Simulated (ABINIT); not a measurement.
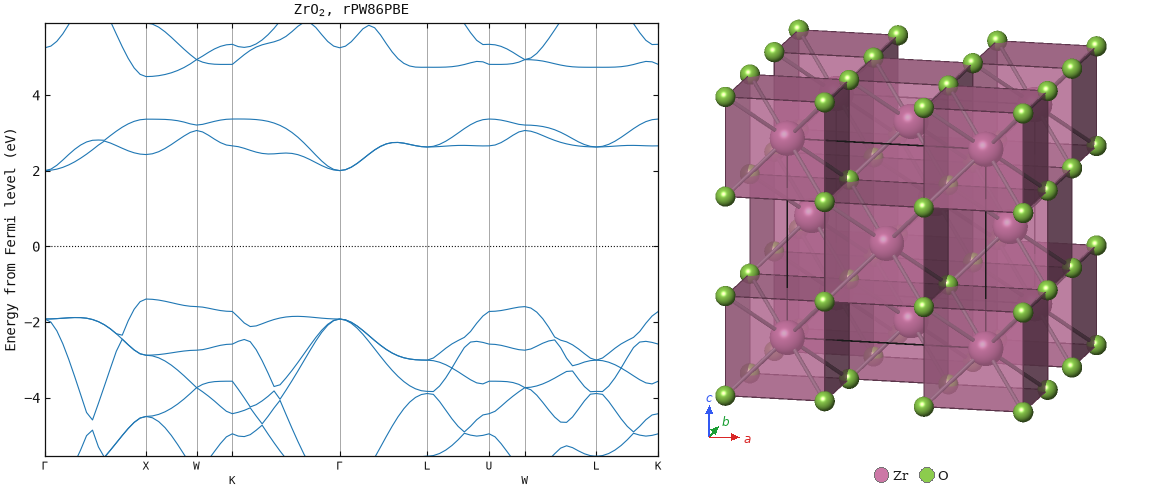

Band structure, beside the structure. Energies are counted from the Fermi level. The path runs straight from each named point to the next.

System: fluorite-type ZrO₂, space group Fm-3m, 3 atoms in the primitive cell.

```cif
data_structure
_symmetry_space_group_name_H-M 'Fm-3m'
_symmetry_Int_Tables_number 225
_cell_length_a 5.0901
_cell_length_b 5.0901
_cell_length_c 5.0901
_cell_angle_alpha 90.000
_cell_angle_beta 90.000
_cell_angle_gamma 90.000
_cell_volume 131.88
loop_
_atom_site_label
_atom_site_type_symbol
_atom_site_symmetry_multiplicity
_atom_site_Wyckoff_symbol
_atom_site_fract_x
_atom_site_fract_y
_atom_site_fract_z
_atom_site_occupancy
Zr1 Zr 4 a 0.00000 0.00000 0.00000 1
O1 O 8 c 0.25000 0.25000 0.75000 1
```

Computed with ABINIT 10.8.3 (patched build): rPW86PBE, JTH PAW PBE v2.0, no spin polarisation, no spin-orbit coupling, 9×9×9 k mesh, 626 eV cutoff, Fermi-Dirac smearing of 0.05 eV.

Metal, semiconductor or insulator, and what is the gap?

The material is gapped. The gap along this path is 3.40 eV and indirect, from the valence-band top at X to the conduction-band bottom at Γ; the smallest direct gap is 3.82 eV, at X.

What are the direct gaps at U, X and K?

The direct gaps are 4.38 eV at U, 3.82 eV at X and 4.38 eV at K.

The PAW data sets were made with another functional. LDA, GGA and most meta-GGA functionals understate gaps. The cell is at 11 GPa in this functional. The usual form of ZrO2 is monoclinic (baddeleyite).

The rPW86PBE band structure behind this (3 atoms in its input) took 72 s on one thread of Arm Neoverse V1. The command was `abinit run.abi > log 2>&1`. The host was shared, so the time is rough.
